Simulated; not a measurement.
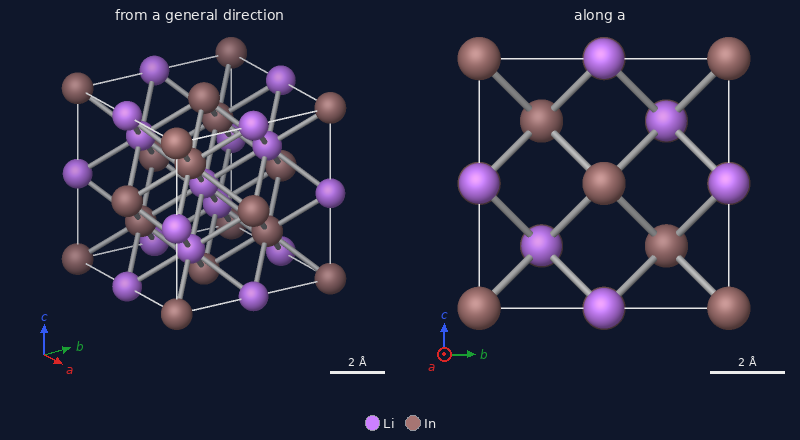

View from a general direction and along the a axis, drawn as a ball-and-stick model. The conventional unit cell is drawn as a box.

The cell is given by a = 6.786 Å, b = 6.786 Å, c = 6.786 Å, α = 90.00°, β = 90.00°, γ = 90.00°.

Bonding distances used: In–In up to 3.29 Å, In–Li up to 3.29 Å, Li–Li up to 3.12 Å (cut-off distances).

Determine the stoichiometry.

Answer. LiIn. The cell holds 8 Li, 8 In, counting shared atoms by their share.

State the lattice type.

Answer. Face-centred cubic.

Give the coordination environment of Li.

Answer. Four Li and four In in a cubic arrangement (about 2.9 Å to Li, 2.9 Å to In).

Starting structure: a structure as deposited in the Crystallography Open Database. Earlier steps of the study may have refined or changed the cell and positions. A calculation with the program used it as input.

Time and hardware: the PBE single point behind this (4 atoms in its input) took 1.9 s of wall time on one thread of Arm Neoverse V1, with a peak memory of 0.33 GiB. The host was shared, and the program was a development build.
